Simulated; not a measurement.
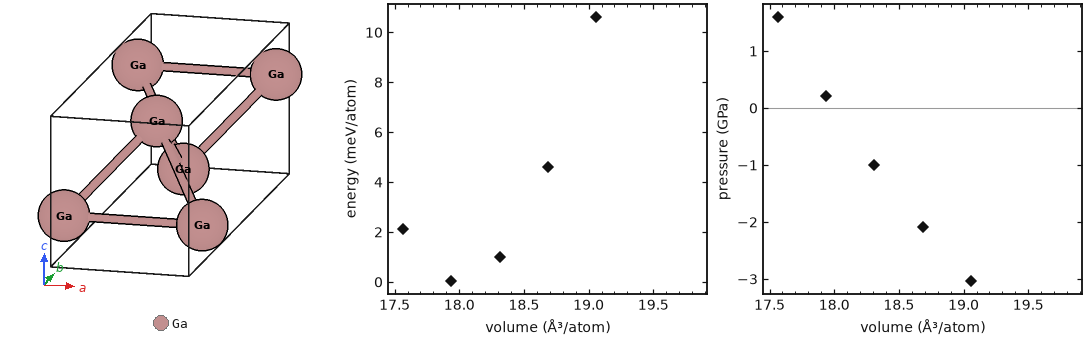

Plotted: energy and pressure against volume for Ga, space group Cmcm (No. 63). The conventional cell is drawn beside the plot.

Cell as given: a = 4.316 Å, b = 4.316 Å, c = 3.170 Å, α = 90.00°, β = 90.00°, γ = 140.74°; 2 atoms.

How it was computed, with an electronic-structure code: all-electron LAPW DFT, no spin polarisation; energies at scaled volumes of the given cell, shape and fractions fixed, counted from the fit's minimum, third-order Birch-Murnaghan fit. Level: PBEsol.

k mesh 10×10×8; occupations Fermi–Dirac; smearing width 0.05 eV; potentials all electron LAPW, scalar relativistic; program settings basis error eV/atom 0.001.

The points at volume 19.43 Å³/atom and 19.81 Å³/atom are left out of the plot. What values does the calculation give there?

| volume (Å³/atom) | energy (meV/atom) | pressure (GPa) |
| --- | --- | --- |
| 19.43 | 18.69 | −3.86 |
| 19.81 | 28.57 | −4.59 |

Caveats: the atomic fractions, and in a volume scan the shape, are frozen while scaling, which makes layered, chain and framework solids too stiff.

Timing: the PBEsol equation of state behind this (2 atoms in its input) took 3.5 min on one thread of AMD EPYC 7R43 (Zen 3). The host was shared, and the program was a development build.
